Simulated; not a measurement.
CdIn₁₇P₁₈ (cell with a defect)

```
Cd In P
1.0
     6.30941   -3.64274    6.90505
     0.00000    7.28548    6.90505
    -6.30941   -3.64274    6.90505
Cd In P
1 17 18
Direct
  0.61166 0.27791 0.61194
  0.27848 0.60840 0.61265
  0.94204 0.27875 0.27878
  0.27850 0.27877 0.94233
  0.61232 0.60843 0.27875
  0.94205 0.94478 0.61259
  0.27840 0.94483 0.27871
  0.94449 0.61092 0.94481
  0.61228 0.94477 0.94238
  0.22140 0.22324 0.55718
  0.88819 0.55474 0.55927
  0.55690 0.22327 0.22175
  0.88827 0.22544 0.88860
  0.22257 0.55496 0.22290
  0.55683 0.88792 0.55713
  0.88856 0.88899 0.22282
  0.55892 0.55472 0.88851
  0.22251 0.88901 0.88887
  0.73565 0.40207 0.73597
  0.40272 0.73466 0.73662
  0.06816 0.40279 0.40310
  0.40279 0.40278 0.06850
  0.73631 0.73465 0.40302
  0.06813 0.06915 0.73665
  0.40295 0.06944 0.40326
  0.06954 0.73592 0.06984
  0.73633 0.06915 0.06846
  0.34695 0.34598 0.67990
  0.01461 0.68094 0.68074
  0.67962 0.34603 0.34725
  0.01464 0.34683 0.01493
  0.34744 0.67996 0.34776
  0.67964 0.01324 0.67996
  0.01354 0.01384 0.34771
  0.68043 0.68093 0.01490
  0.34741 0.01386 0.01384
```

The program warned that a starting moment wasn't kept; spin-polarised, but the moments vanished.

All numbers below come from an electronic-structure code, DFT PBE, scalar-relativistic, plane waves, PAW.

Question: What will maps of the valence pseudo-density and electron localisation function show?

Answer: In–P (2.56 Å): ρ at the midpoint is about 0.44 e/Å³; the ELF peaks at about 0.90 in the valence shell of P, 0.9 Å from its nucleus, and is about 0.55 at the midpoint.
Cd–P (2.57 Å): ρ at the midpoint is about 0.41 e/Å³; the ELF peaks at about 0.90 in the valence shell of P, 0.8 Å from its nucleus, and is about 0.40 at the midpoint.

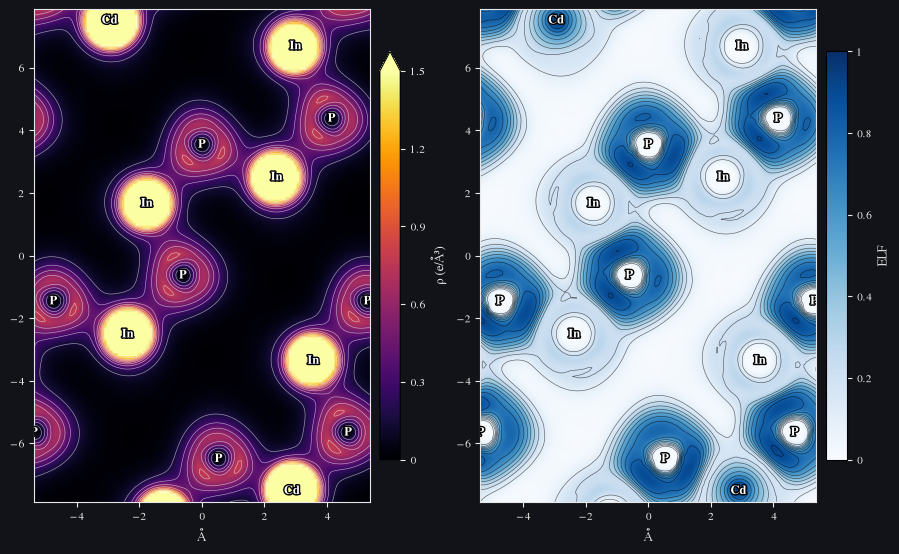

Computed valence pseudo-density and electron localisation function on the (101̄) plane of the calculation cell, in this order. 

In a PAW calculation such maps are meaningful between the atoms, not at the nuclei.

Cost: the PBE relaxation behind this (36 atoms in its input) needed 5.1 min of wall time on 4 threads of AMD EPYC 7R43 (Zen 3), with a peak memory of 4.1 GiB. Command: `dft run input.yaml --threads 4 --pin off --max-ram 10240MiB --backend cpu --events-out ev --progress --plain --runs-dir out`. The host was shared, so the time is rough. The program was a development build.
